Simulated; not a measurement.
BiPO$_{4}$

Input file:

```
crystal:
  lattice:
    - [4.7406586411, 0.0, 0.0138554592]
    - [0.0, 7.2024897538, 0.0]
    - [-0.4325410356, 0.0, 4.7198872903]
  atoms:
    - { symbol: Bi, position: [0.8675702949, 0.25, 0.866992914] }
    - { symbol: Bi, position: [0.1324297051, 0.75, 0.133007086] }
    - { symbol: P, position: [0.34193334, 0.25, 0.3409229079] }
    - { symbol: P, position: [0.65806666, 0.75, 0.6590770921] }
    - { symbol: O, position: [0.1883907903, 0.4171642682, 0.1877461523] }
    - { symbol: O, position: [0.6915145342, 0.75, 0.3405024919] }
    - { symbol: O, position: [0.8116092097, 0.9171642682, 0.8122538477] }
    - { symbol: O, position: [0.8116092097, 0.5828357318, 0.8122538477] }
    - { symbol: O, position: [0.1883907903, 0.0828357318, 0.1877461523] }
    - { symbol: O, position: [0.3084854658, 0.25, 0.6594975081] }
    - { symbol: O, position: [0.6602852782, 0.25, 0.3063447475] }
    - { symbol: O, position: [0.3397147218, 0.75, 0.6936552525] }
kpoints:
  mp_grid: { grid: [4, 2, 4] }
  band_path:
    path:
      - [0.0, 0.0, 0.0]
      - [0.0, -0.5, 0.0]
      - [0.5, -0.5, 0.0]
      - [0.5, 0.0, 0.0]
      - [0.5, 0.0, -0.5]
      - [0.5, -0.5, -0.5]
      - [0.0, -0.5, -0.5]
      - [0.0, 0.0, -0.5]
      - [-0.5, 0.46875, 0.0]
      - [0.5, -0.3, 0.0]
    npoints: 1
hamiltonian:
  xc: pbe0
scf:
  occupations: { method: fixed }
  n_extra_bands: 7
output:
  forces: true
  stress: true
  eigenvalues: true
  write_density: true
  write_potential: true
  elf: true
  volumetric_format: npy
```

Below, planes, directions and counts refer to the standardised cell (a = 6.99 Å, b = 6.40 Å, c = 7.20 Å, α = 90.00°, β = 90.00°, γ = 90.01°).

Space group P2₁/m; a structure from a database of computed crystals, not necessarily the ambient phase; started from the database structure prototype, which need not be the ambient phase.

These are results of DFT, PBE0, plane waves, PAW, not measurements.

Question: What can the converged valence pseudo-density and electron localisation function tell about the bonding?

Answer: P–O (1.55 Å): ρ at the midpoint is about 1.7 e/Å³; the ELF peaks at about 0.85 between the atoms, as expected for a polar covalent bond.

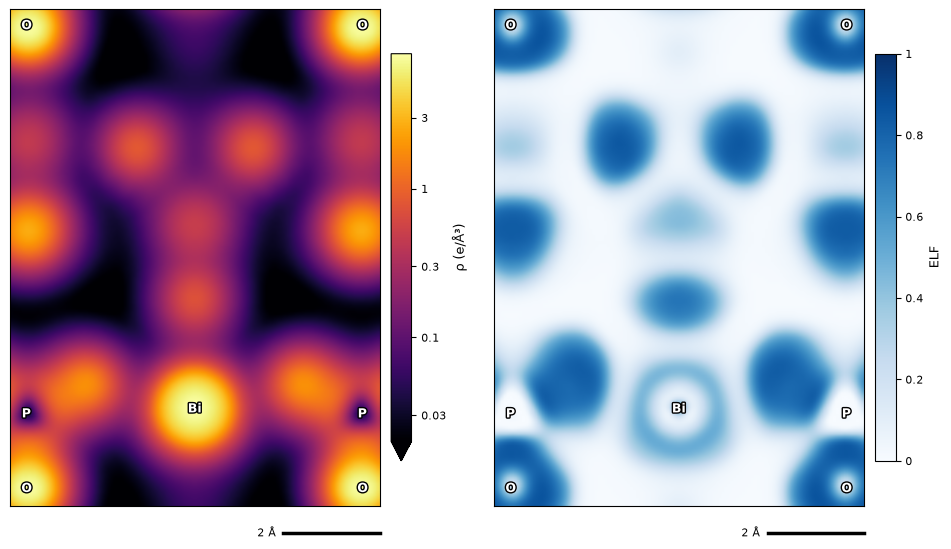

Computed valence pseudo-density and electron localisation function on the (011) plane of the standardised cell, in this order. Atoms just off the plane (P, 0.9 Å away and O, 0.6 Å away) can leave unmarked features too.

Core electrons are frozen (PAW), and the valence fields are smoothed inside the atomic spheres.

The PBE0 single point behind this (12 atoms in its input) took 69 s (wall time) on one NVIDIA H100 GPU, with 2 threads of AMD EPYC 7R13 (Zen 3). The host was shared, and the program was a development build.
